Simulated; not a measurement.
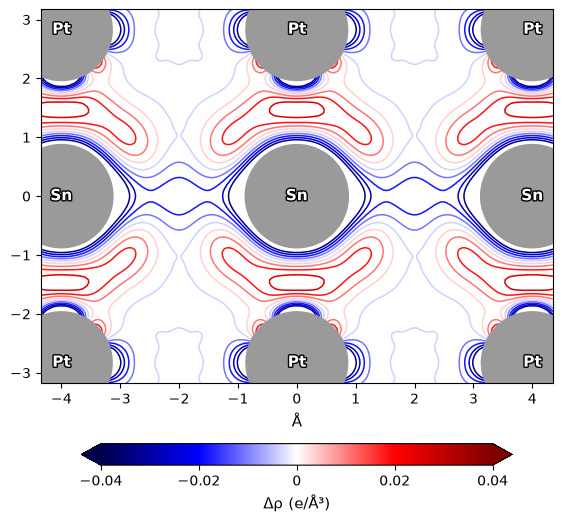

The picture shows: SnPt$_{3}$. Density of the crystal less the densities of its Sn sublattice and of the rest (Pt), each computed alone with the atoms in place (the rest without spin, the Sn sublattice without): a map on the (110) plane of the conventional cell, with grey discs over the atomic cores. Cores are masked to 0.9 Å (Sn) and 0.9 Å (Pt).

Space group Pm-3m; the calculation finds a residual pressure of about 10 GPa at this fixed cell.

Level of theory: DFT PBE, scalar-relativistic, plane waves, PAW.

Core electrons are frozen (PAW), so the fields are smoothed inside the atomic spheres.

Input

```
crystal:
  lattice:
    - [4.0, 0.0, 0.0]
    - [0.0, 4.0, 0.0]
    - [0.0, 0.0, 4.0]
  atoms:
    - { symbol: Sn, position: [0.0, 0.0, 0.0] }
    - { symbol: Pt, position: [0.0, 0.5, 0.5] }
    - { symbol: Pt, position: [0.5, 0.0, 0.5] }
    - { symbol: Pt, position: [0.5, 0.5, 0.0] }
basis:
  ecutwfc: 420
  fft_grid_basis: typed
kpoints:
  mp_grid: { grid: [8, 8, 8] }
hamiltonian:
  xc: pbe
  pseudopotentials: { kind: paw }
scf:
  occupations: { method: gaussian, width: 0.05 }
output:
  forces: true
  stress: true
  eigenvalues: true
  bader: true
  write_density: true
  volumetric_format: npy
  elf: true
```

Run with:

```sh
dft run input.yaml --threads 1 --pin off --max-ram 2560MiB --backend cpu --events-out ev --progress --plain --runs-dir out
```

The picture shows the conventional cell (a = 4.00 Å, b = 4.00 Å, c = 4.00 Å, α = 90.00°, β = 90.00°, γ = 90.00°).

Question: Which way does charge flow, and where does it go?

Answer: Over the whole cell, outside the masked cores, the largest gain lies at the edge of the masked core of Pt, and the largest loss lies at the edge of the masked core of Sn.
- About 0.6 e is rearranged for each Sn atom.
- By Bader's partition Sn carries +1.21 e, so it gives electrons to the rest. Among metals such charges hang on how the charge between the atoms is shared out.

Question: What is E(crystal) − E(Sn sublattice) − E(rest) for each Sn atom?

Answer: E(crystal) − E(Sn sublattice) − E(rest) is −4.0 eV for each Sn atom (negative: bound). The references are the frozen sublattices, not the elements, so this isn't a formation energy. A moment in a sublattice run without spin would make it less negative.

Run times: 3 timed runs behind this needed 5.9 to 36 s of wall time each, on one thread of Arm Neoverse N1. The hosts were shared, so the times are rough. The program was a development build.
